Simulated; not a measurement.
The coordinates of a crystal:

```
Ta N
1.0
     4.32871    0.00000    0.00000
     0.00000    4.32871    0.00000
     0.00000    0.00000    4.32871
Ta N
4 4
Direct
  0.50000 0.00000 0.00000
  0.50000 0.50000 0.50000
  0.00000 0.00000 0.50000
  0.00000 0.50000 0.00000
  0.00000 0.00000 0.00000
  0.00000 0.50000 0.50000
  0.50000 0.00000 0.50000
  0.50000 0.50000 0.00000
```

What would you see if this were drawn?

Its composition is TaN. It is face-centred cubic, space group Fm-3m (No. 225). Structure type: rock salt (NaCl type). One cell contains 4 Ta, 4 N, 8 atoms in all. Ta bonds to twelve Ta and six N (3.06 Å to Ta, 2.16 Å to N). Each N atom is coordinated by six Ta in an octahedral arrangement at 2.16 Å. The bonds build a three-dimensional framework.

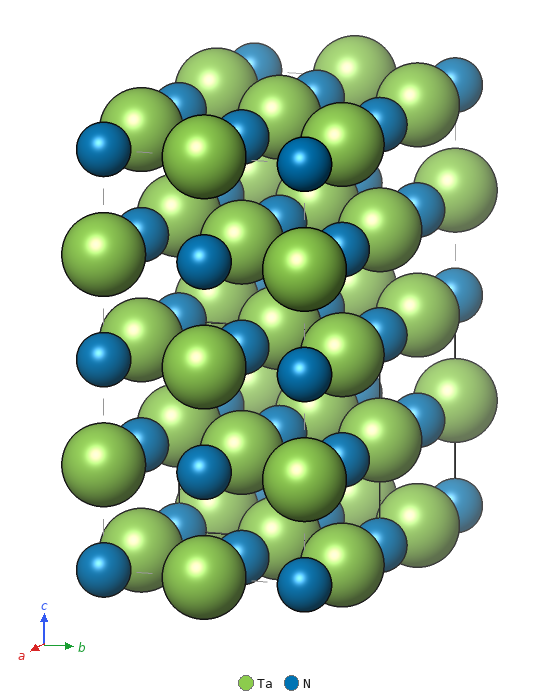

A spheres-only rendering, viewed slightly off an axis. Shown are 2×1×2 repeats of the conventional unit cell, one of them outlined in solid lines. Colours: tantalum green, nitrogen blue.

The model was built from a structure as deposited in the Crystallography Open Database. The cell was then strained or its atoms displaced on purpose. It was the input of a calculation with the program.

At this level of theory the cell isn't at rest (compressed, at 12 GPa), so its distances can differ from those at equilibrium, the more so the softer the solid.

Cost: the PBEsol single point behind this (2 atoms in its input) took 1.6 s of wall time on one thread (processor not recorded). The program was a development build.
